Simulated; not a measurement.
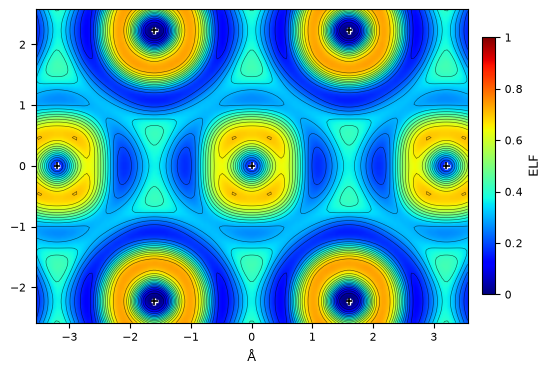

The ELF on a plane through atoms (crosses mark nuclei in the plane).

These are results of DFT, r2SCAN, PAW, plane waves, scalar-relativistic, not measurements.

Candidates:
A. TaRu, a = 3.15 Å, b = 3.15 Å, c = 3.21 Å, α = 90.00°, β = 90.00°, γ = 90.00°. Space group P4/mmm; computed pressure about −4 GPa in this cell; computed without spin polarisation.
B. CuO, a = 4.68 Å, b = 3.47 Å, c = 5.12 Å, α = 90.00°, β = 98.73°, γ = 90.00°. Space group C2/c; not relaxed (largest force 0.6 eV/Å); computed pressure about 4 GPa in this cell; spin-polarised.

**Which candidate gave the map?**

Candidate A: TaRu on the (110) plane of the conventional cell, which holds Ru and Ta. Ta–Ru (2.75 Å): the ELF is about 0.30 at the midpoint; no shared electron pair shows on this line.

Of two timed runs behind this (inputs of 2 to 4 atoms), the shorter took 2.2 s of wall time and the longer 18 s, on 2 threads of Intel Xeon 6975P-C (Granite Rapids). The hosts were shared, so the times are rough. The program was a development build.
